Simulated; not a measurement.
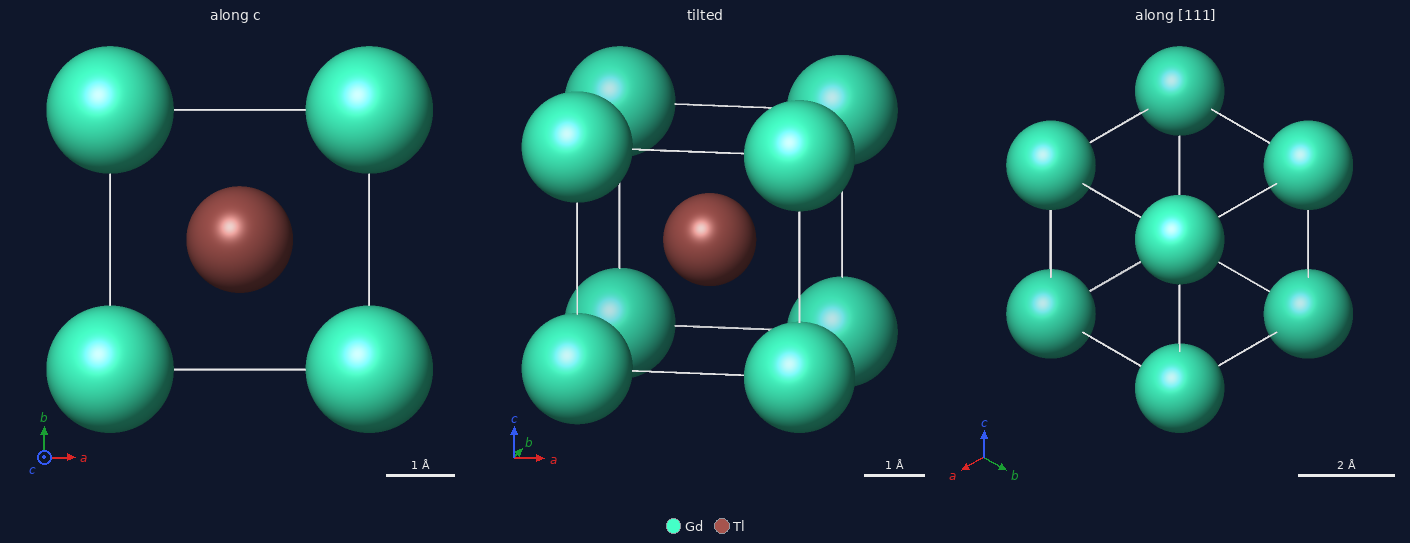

Spheres-only drawing of the structure, looking along the c axis, slightly off an axis and along [111]. The edges of the conventional unit cell are marked.

The box has a = 3.81 Å, b = 3.81 Å, c = 3.81 Å, α = 90.00°, β = 90.00°, γ = 90.00°.

**What composition does the cell have?**

GdTl. The cell holds 1 Gd, 1 Tl, counting shared atoms by their share.

**Name the space group.**

Pm-3m (No. 221), with Gd on 1a and Tl on 1b.

**Identify the structure type.**

Caesium chloride (CsCl, B2) type.

The initial geometry was a structure listed in the Materials Project. Earlier steps of the study, as a rule a relaxation of our own, may have changed the cell and positions, so they can lie some per cent off the listed ones. It went into a calculation with the program.

Cost: the run behind this (2 atoms in its input) took 54 s of wall time on 2 threads of Arm Neoverse V1, with a peak memory of 0.55 GiB. The host was shared, and the program was a development build.
